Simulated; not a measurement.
Input

```
crystal:
  lattice:
    - [3.7889824321, 0.0, 0.0]
    - [-1.894491216, 3.2813550407, 0.0]
    - [0.0, 0.0, 5.1064629388]
  atoms:
    - { symbol: Ni, position: [0.0, 0.0, 0.0] }
    - { symbol: Te, position: [0.3333333333, 0.6666666667, 0.2513772644] }
    - { symbol: Te, position: [0.6666666667, 0.3333333333, 0.7486227356] }
basis:
  ecutwfc: 420
kpoints:
  mp_grid: { grid: [12, 12, 8] }
hamiltonian:
  xc: pbesol
scf:
  occupations: { method: gaussian, width: 0.1 }
output:
  forces: true
  stress: true
  eigenvalues: true
  write_density: true
  write_potential: true
  elf: true
  volumetric_format: npy
relax:
  adjacent_minimum: "off"
  f_tol: 0.01
  max_steps: 30
  cell: { stress_tol: 0.1, fix: [volume] }
```

Command:

```sh
dft run input.yaml --threads 1 --pin off --max-ram 2560MiB --backend cpu --events-out ev --progress --plain --runs-dir out
```

Below, planes, directions and counts refer to the conventional cell (a = 3.80 Å, b = 3.80 Å, c = 5.07 Å, α = 90.00°, β = 90.00°, γ = 120.00°).

The fields are those of the run's last geometry, not of the input's.

Space group P-3m1; changed on purpose from its base cell (volume × 0.97, shape and atoms relaxed); computed pressure about 2 GPa in this cell; computed without spin polarisation.

Level of theory: DFT PBEsol, scalar-relativistic, plane waves, PAW.

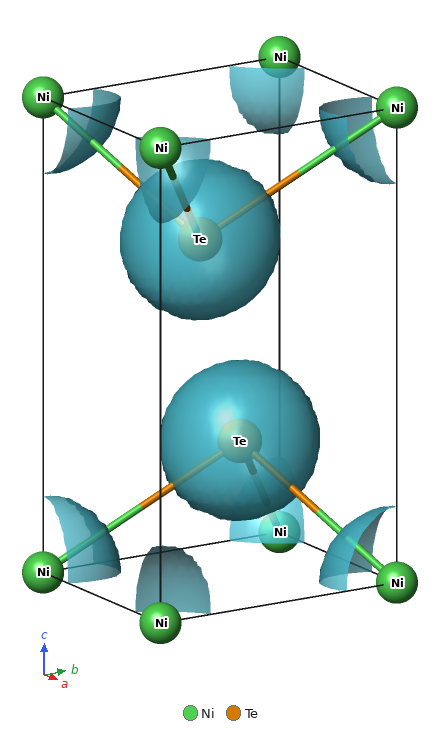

NiTe2. Isosurface of the valence charge density (pseudo) at 1 e/Å³ (cyan), seen slightly off an axis. Sticks mark near contacts.

The density is the valence pseudo-density of a PAW calculation; it isn't the true density close to the nuclei.

Q: Which contacts does the surface bridge?

A: At this value the density breaks into separate islands; it holds about 70 % of the electrons treated as valence (semicore included). It bridges none of the near contacts. It is pinched off along the sampled Ni–Te (2.55 Å) contacts. On the grid the lowest density along these lines, outside the cores, is 0.44 e/Å³ (Ni–Te, 2.55 Å).

Q: Does the calculation make it a metal, or give it a gap?

A: It has no gap at the Fermi level in this calculation; for some compounds with open d or f shells that is a failure of the functional, or of the magnetic order tried, and not a property.

Time and hardware: a run of the PBEsol fixed-volume relaxation behind this (3 atoms in its input) took 2.1 min of wall time on one thread of Intel Xeon at 2.5 GHz (Skylake/Cascade Lake), with a peak memory of 0.52 GiB. The host was shared with other jobs. The program was a development build.
